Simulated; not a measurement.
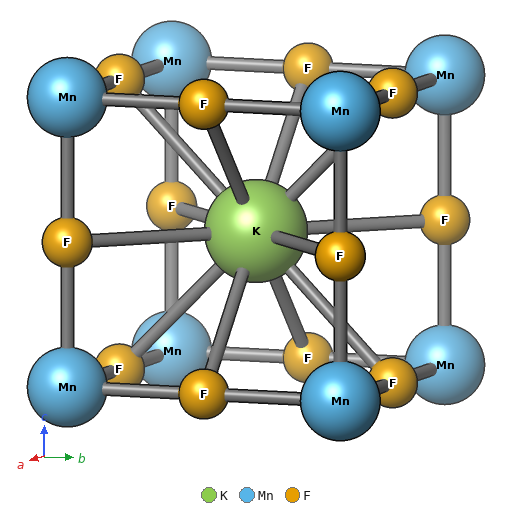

System: KMnF₃, space group Pm-3m (No. 221). The picture shows the cell.

Starting cell:
```xyz
5
Lattice="4.1869 0.0000 0.0000 0.0000 4.1869 0.0000 0.0000 0.0000 4.1869" Properties=species:S:1:pos:R:3 pbc="T T T"
K     2.0934    2.0934    2.0934
Mn    0.0000    0.0000    0.0000
F     2.0934    0.0000    0.0000
F     0.0000    2.0934    0.0000
F     0.0000    0.0000    2.0934
```

Input of one of the runs behind the figure:
```
crystal:
  lattice:
    - [4.1869, 0.0, 0.0]
    - [0.0, 4.1869, 0.0]
    - [0.0, 0.0, 8.3738]
  atoms:
    - { symbol: K, position: [0.5, 0.5, 0.25] }
    - { symbol: Mn, position: [0.0, 0.0, 0.0], spin: 4.0 }
    - { symbol: F, position: [0.5, 0.0, 0.0] }
    - { symbol: F, position: [0.0, 0.5, 0.0] }
    - { symbol: F, position: [0.0, 0.0, 0.25] }
    - { symbol: K, position: [0.5, 0.5, 0.75] }
    - { symbol: Mn, position: [0.0, 0.0, 0.5], spin: -4.0 }
    - { symbol: F, position: [0.5, 0.0, 0.5] }
    - { symbol: F, position: [0.0, 0.5, 0.5] }
    - { symbol: F, position: [0.0, 0.0, 0.75] }
basis:
  ecutwfc: 420
kpoints:
  mp_grid: { grid: [8, 8, 4] }
hamiltonian:
  xc: pbe
scf:
  occupations: { method: gaussian, width: 0.02 }
output:
  forces: true
  stress: true
  eigenvalues: true
  populations: true
magnetization:
  spin_polarized: true
```

Launched with:
```bash
dft run input.yaml --threads 1 --pin off --max-ram 2560MiB --backend cpu --events-out ev --progress --plain --runs-dir out
```

Computed with an electronic-structure code: several magnetic starts of one crystal ranked at fixed atoms, signs over the magnetic atoms (u up, d down), a propagation vector with a half doubling the cell with reversed moments; plane-wave DFT of a periodic cell. Level: PBE.

cell charge 0 e; exact exchange fraction 0; potentials PAW default; wave cutoff 420 eV; k mesh 8x8x8; k shift none; occupation rule Gaussian; occupation width 0.02 eV.

The k mesh is that of the cell as given; doubled cells use half as many points along the doubled vectors; key: 1 = non-magnetic; 2 = ferromagnetic; 3 = parallel large; 4 = antiferromagnetic doubled q=(0 0 1/2); 5 = antiferromagnetic doubled q=(0 1/2 1/2); 6 = antiferromagnetic doubled q=(1/2 1/2 1/2); 7 = parallel small.

Describe the result: the energy above the lowest of each magnetic start.

Among these starts the lowest is no. 6; the next, no. 5, is 5 meV/atom higher.

```csv
magnetic start,energy above the lowest (meV/atom),largest site moment (μB),final order
no. 1,583,0.000,non-magnetic
no. 2,17,4.158,ferromagnetic
no. 3,17,4.158,ferromagnetic
no. 4,11,4.136,antiferromagnetic
no. 5,5,4.116,antiferromagnetic
no. 6,0,4.097,antiferromagnetic
no. 7,17,4.158,ferromagnetic
```

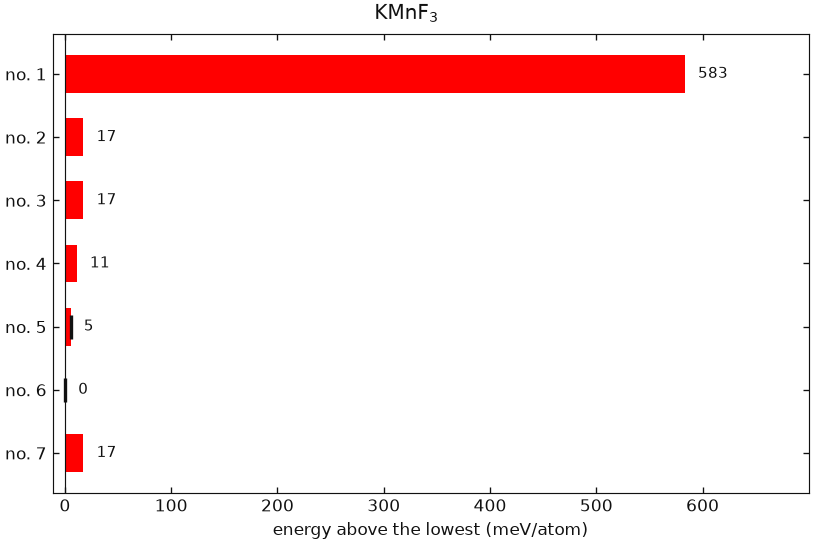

Time and hardware: 7 timed runs behind this (PBE single point; inputs of 5 to 10 atoms) took 3.1 to 42 s of wall time each (median 15 s), on one thread of Arm Neoverse V2. The hosts were shared, and the program was a development build.
